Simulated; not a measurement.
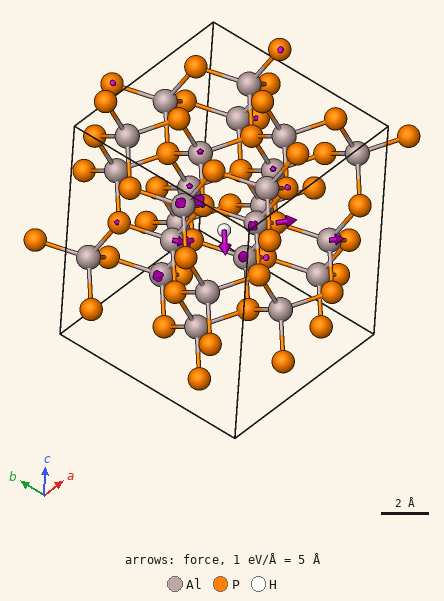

Starting geometry of a defect cell of composition Al24P24H with the computed forces as purple arrows. Style: ball-and-stick. Shown: the cell of the calculation (origin shifted), from a free direction.

Case: H interstitial, charge +0, atoms relaxed at the host's cell.

Level of theory: DFT PBE, scalar-relativistic, plane waves, PAW. Set-up: plane-wave cutoff 420 eV; k-point mesh 2 × 2 × 2; occupations gaussian; smearing width 0.01 eV; mesh shifted by (0.5, 0.5, 0.5); collinear spin; atoms relaxed in a fixed cell; force threshold 0.025 eV/Å; at most 45 steps.

### What follows when this structure is relaxed?

It isn't relaxed: the largest force vector, on the H atom, is 0.24 eV/Å. The final displacements follow the starting forces only in part (cosine between the two patterns 0.56). The energy falls by 0.197 eV per cell of the calculation in 5 geometry steps. Largest force component: 0.24 eV/Å at the start, 0.0047 eV/Å at the end. The H atom moves most: 0.81 Å along [−1 −1 −1]. By element the largest moves are H 0.81 Å, Al 0.07 Å, P 0.06 Å. The cell stays as it was. Among the contacts that change: Al–P 2.382 → 2.412 Å. Bond angles that change, for instance: Al–P–Al 109.4° → 104.6°, P–Al–P 109.4° → 112.0°, P–Al–P 109.4° → 107.0°. The run took 4.3 min on 4 threads of Arm Neoverse V1, with other jobs on the host, peak memory 2.8 GiB.
